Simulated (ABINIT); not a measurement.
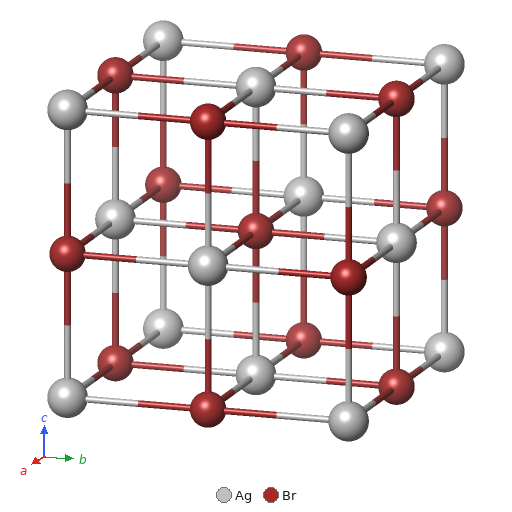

System: AgBr, space group Fm-3m (No. 225). The picture shows the conventional cell.

Input of the run:
```
ndtset 7
getwfk -1
scalecart1 3*0.9795861087
scalecart2 3*0.9864848297
scalecart3 3*0.9932883884
scalecart4 3*1.0000000000
scalecart5 3*1.0066227096
scalecart6 3*1.0131594038
scalecart7 3*1.0196128224

pp_dirpath "./"
pseudos "Ag.GGA_PBE-JTH.xml, Br.GGA_PBE-JTH.xml"

acell 3*1.0
rprim
     0.0000000000     5.4237974366     5.4237974366
     5.4237974366     0.0000000000     5.4237974366
     5.4237974366     5.4237974366     0.0000000000
ntypat 2
znucl 47 35
natom 2
typat 1 2
xred
     0.0000000000     0.0000000000     0.0000000000
     0.5000000000     0.5000000000     0.5000000000

ecut 17.0
pawecutdg 34.0

kptopt 1
ngkpt 8 8 8
nshiftk 1
shiftk 0.0 0.0 0.0

ixc 11
vdw_xc 6

nband 13
occopt 3
tsmear 0.05 eV

nstep 100
tolvrs 1.0e-9

iomode 3
prtwf 1
prtden 0
prteig 0
prtebands 0
```

Run as:
```bash
abinit run.abi > log 2>&1
```

Computed with ABINIT 10.8.3: plane-wave DFT, no spin polarisation; energies at scaled volumes of the given cell, shape and fractions fixed, counted from the fit's minimum, third-order Birch-Murnaghan fit. Level: PBE with D3.

```json
{"setting": "k mesh", "value": "8×8×8"}
{"setting": "occupations", "value": "Fermi–Dirac"}
{"setting": "smearing width", "value": "0.05 eV"}
{"setting": "potentials", "value": "JTH PAW PBE v2.0"}
{"setting": "wave cutoff", "value": "462.6 eV"}
{"setting": "program settings", "value": "ecut fine grid 925.187 eV"}
```

Describe the result: the energy and pressure against volume. The volume takes the values 22.23, 22.70, 23.17, 23.64, 24.12, 24.59, 25.06 Å³/atom.

A third-order Birch–Murnaghan fit gives V0 = 23.69 Å³/atom, B0 = 45.3 GPa and B′ = 6.2. The energy is 15.00 meV/atom at volume 22.23 Å³/atom and 9.74 meV/atom at 25.06 Å³/atom; the lowest computed point is at volume 23.64 Å³/atom (0.01 meV/atom), and no other minimum shows. The pressure falls from 3.48 GPa at volume 22.23 Å³/atom to −2.16 GPa at 25.06 Å³/atom, and changes sign near 23.69 Å³/atom.

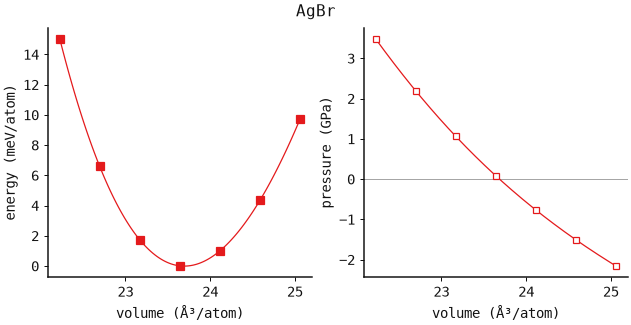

Caveats: pressures at fixed basis lie under the slope of the energies.

Time and hardware: the PBE+D3 equation of state behind this (2 atoms in its input) needed 86 s (wall time) on one thread of Arm Neoverse V1. The host was shared with other jobs, which can slow a run.
